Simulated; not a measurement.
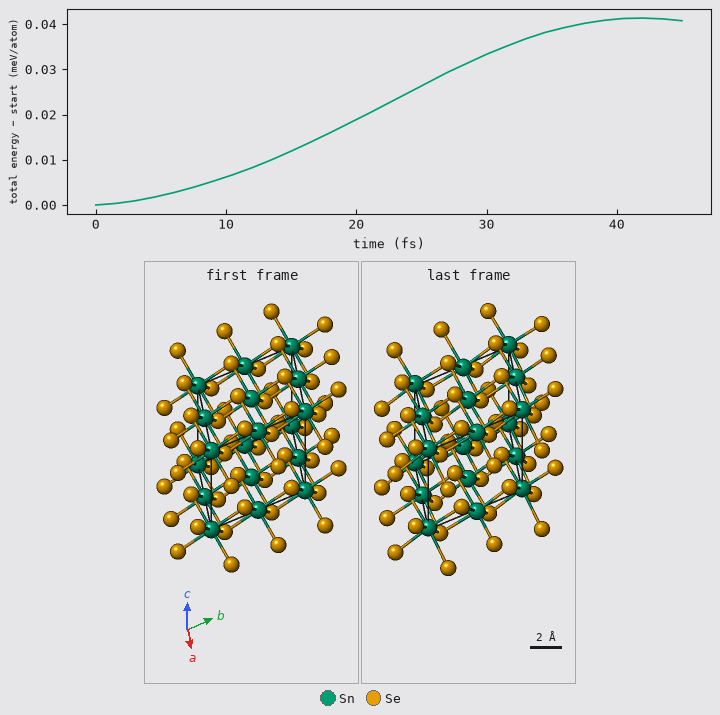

Molecular dynamics of a 12-atom cell of SnSe₂ (built on the measured structure type), 45 fs long. A ball-and-stick model of the simulation cell, seen from a free direction. Bonds to atoms that aren't drawn are left out.

Theory: DFT, r2SCAN, plane waves, PAW. Run with plane-wave cutoff 500 eV; k-point mesh 3 × 3 × 2; Fermi-Dirac smearing 0.069 eV; constant energy (NVE); velocities drawn for 800 K; time step 1.5 fs.

Input
```yaml
crystal:
  lattice:
    - [7.6503276808, -1.0e-10, 0.0]
    - [-3.8251638404, 6.6253781189, 0.0]
    - [0.0, 0.0, 6.2270561301]
  atoms:
    - { symbol: Sn, position: [0.0, 0.0, 0.0] }
    - { symbol: Se, position: [0.1666666667, 0.3333333333, 0.2530760434] }
    - { symbol: Se, position: [0.3333333333, 0.1666666667, 0.7469239566] }
    - { symbol: Sn, position: [0.0, 0.5, 0.0] }
    - { symbol: Se, position: [0.1666666667, 0.8333333333, 0.2530760434] }
    - { symbol: Se, position: [0.3333333333, 0.6666666667, 0.7469239566] }
    - { symbol: Sn, position: [0.5, 0.0, 0.0] }
    - { symbol: Se, position: [0.6666666667, 0.3333333333, 0.2530760434] }
    - { symbol: Se, position: [0.8333333333, 0.1666666667, 0.7469239566] }
    - { symbol: Sn, position: [0.5, 0.5, 0.0] }
    - { symbol: Se, position: [0.6666666667, 0.8333333333, 0.2530760434] }
    - { symbol: Se, position: [0.8333333333, 0.6666666667, 0.7469239566] }
kpoints:
  mp_grid: { grid: [3, 3, 2] }
hamiltonian:
  xc: r2scan
scf:
  occupations: { method: fermi_dirac, width: 0.069 }
md:
  ensemble: nve
  temperature: 800
  timestep: 1.5
  n_steps: 30
  initial_velocities: maxwell_boltzmann
  seed: 4629
```

Run as
```bash
dft run input.yaml --threads 4 --pin off --max-ram 3686MiB --backend cpu --events-out ev --progress --plain --runs-dir out
```

> How well is the energy conserved, and can the run be trusted?

The total energy stays between 0 and 0.041 meV per atom of its start. A straight-line fit has a slope that amounts to +0.05 meV per atom over 45 fs (under 0.1 % of the mean kinetic energy), and the ripple about it is under 0.1 % of the kinetic energy's fluctuation. With a drift under 2 % and a ripple under 7 %, the integration is accurate. Over the second half the temperature averages 315 K (spread ±105 K). The potential energy still changes at the end, so equilibrium isn't shown. The potential energy in the second half lies on average 57.5 meV per atom above the first frame.

The r2SCAN dynamics run behind this (12 atoms in its input) needed 6.6 min of wall time on 4 threads of Arm Neoverse V1, with a peak memory of 1.9 GiB. The host was shared, so the time is rough. The program was a development build.
